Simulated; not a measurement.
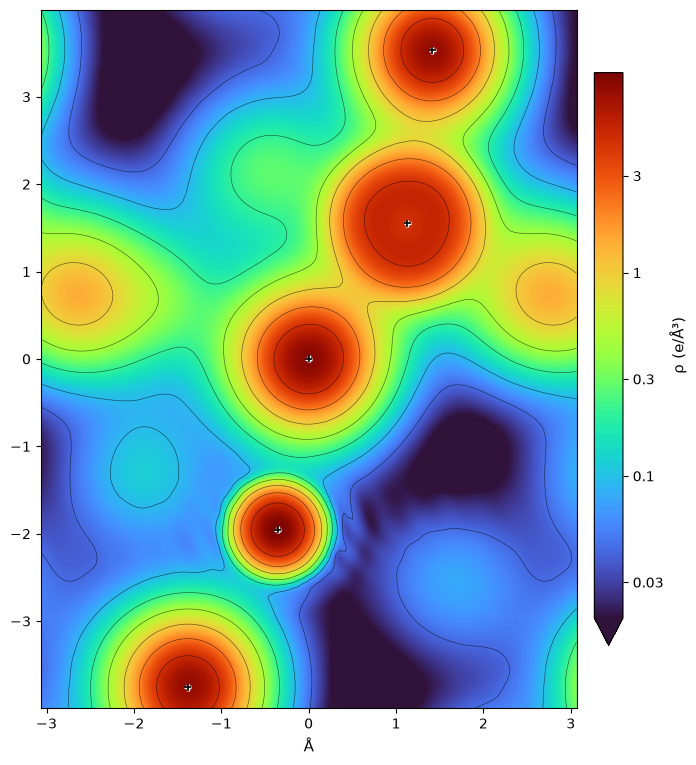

The valence charge density (pseudo) on a plane through atoms (crosses mark nuclei in the plane).

Theory: DFT PBEsol, scalar-relativistic, plane waves, PAW.

Candidates:
A. ZnO₂, a = 6.80 Å, b = 6.80 Å, c = 8.64 Å, α = 90.00°, β = 90.00°, γ = 120.00°. Space group R-3; a cell that goes back to a database of computed crystals (as listed there, or changed since), not necessarily the ambient phase; not relaxed (largest force 0.7 eV/Å); PAW files of the earlier set (soft_1).
B. LiNbO₃, a = 5.03 Å, b = 5.05 Å, c = 5.43 Å, α = 84.65°, β = 62.44°, γ = 78.36°. Space group P-1; a cell that goes back to a database of computed crystals (as listed there, or changed since), not necessarily the ambient phase; not relaxed (largest force 0.6 eV/Å); PAW files of the earlier set (soft_1).

Question: Which system is this?

Answer: Candidate B: LiNbO₃ on the (11̄0) plane of the conventional cell, which holds Li, Nb and O. Nb–O (1.92 Å): ρ at the midpoint is about 1.1 e/Å³. Li–O (1.99 Å): ρ is about 0.33 e/Å³ halfway.

Of two timed runs behind this (PBEsol single point; inputs of 10 to 12 atoms), the shorter took 10 s of wall time and the longer 23 s, on 4 threads of AMD EPYC 7R43 (Zen 3) or Arm Neoverse N1. The hosts were shared, so the times are rough. The program was a development build.
